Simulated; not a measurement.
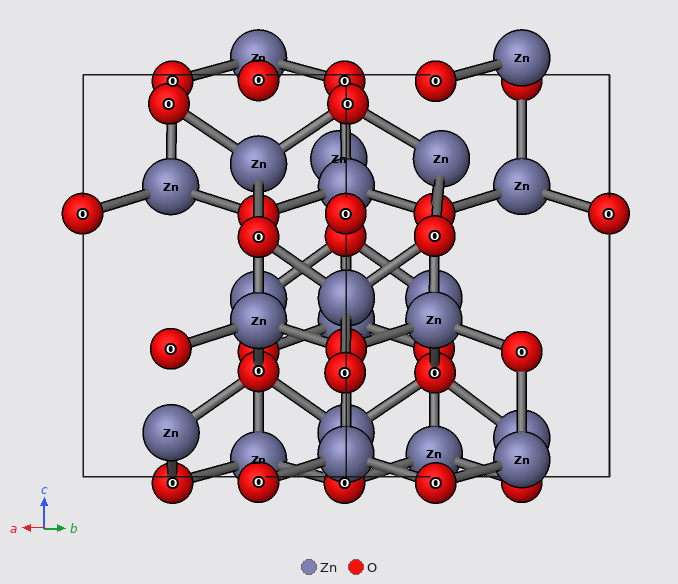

Drawn in the ball-and-stick manner and seen along [110]. The lines enclose the simulation cell; boundary atoms appear with their images.

Cell dimensions are a = 7.76 Å, b = 7.76 Å, c = 7.76 Å, α = 78.63°, β = 78.63°, γ = 78.63°.

The composition is Zn18O17.

> Give the crystal system and centring.

Rhombohedral (trigonal R) lattice; the crystal system is trigonal.

> What is O bonded to?

Each O has four Zn in a tetrahedral arrangement at about 2.0 Å.

> What extended units do the bonds make?

The bonds build a three-dimensional framework.

The cell started as a structure listed in the Materials Project, repeated into a supercell with a point defect put in. The atoms were relaxed in a fixed cell with DFT PBE, scalar-relativistic, plane waves, PAW.

Timing: the PBE relaxation behind this (35 atoms in its input) took 3.6 min of wall time on 8 threads of Arm Neoverse N1, with a peak memory of 3.2 GiB. The host was shared with other jobs. The program was a development build.
